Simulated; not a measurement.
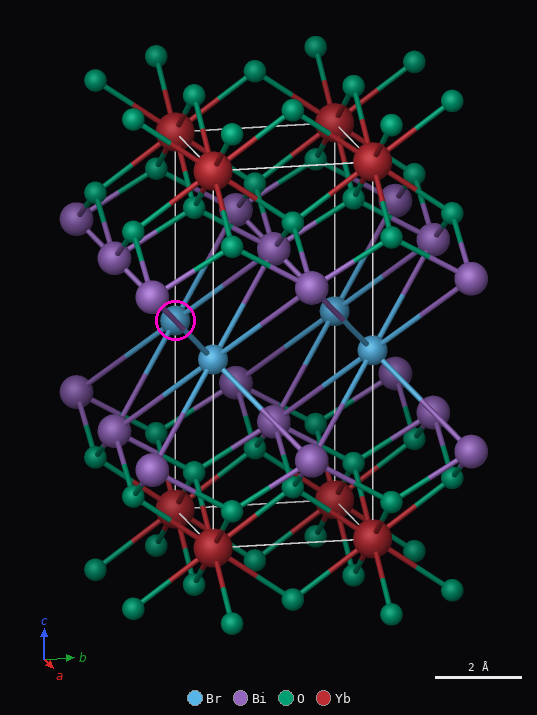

A ball-and-stick rendering, viewed slightly off an axis. The wireframe shows the conventional unit cell. Atoms of adjacent cells appear where they bond to atoms in the box.

Cell: a = 3.854 Å, b = 3.854 Å, c = 9.141 Å, α = 90.00°, β = 90.00°, γ = 90.00°.

Pairs joined by sticks: Bi–Br up to 3.48 Å, Bi–O up to 2.78 Å, O–Yb up to 2.97 Å (cut-off distances).

The composition is YbBi₂BrO₄.

### Identify the space group.

P4/mmm (No. 123), with Br on 1b, Bi on 2h, O on 4i and Yb on 1a.

### Name the atom inside the ring and give its neighbours.

It is the only bromine atom in the cell, bonded to eight Bi in a cubic arrangement at about 3.4 Å.

### List the coordination numbers by element.

Numbers of bonded neighbours, as drawn: Yb 8, Bi 8, Br 8 and O 4.

The geometry is that of a structure as deposited in the Crystallography Open Database, scaled to 100.4 % of the listed volume, without relaxation. A calculation with the program used it as input.

Cost: the run behind this (8 atoms in its input) took 49 s of wall time on one thread of Intel Xeon 6975P-C (Granite Rapids), with a peak memory of 0.62 GiB. The host was shared, and the program was a development build.
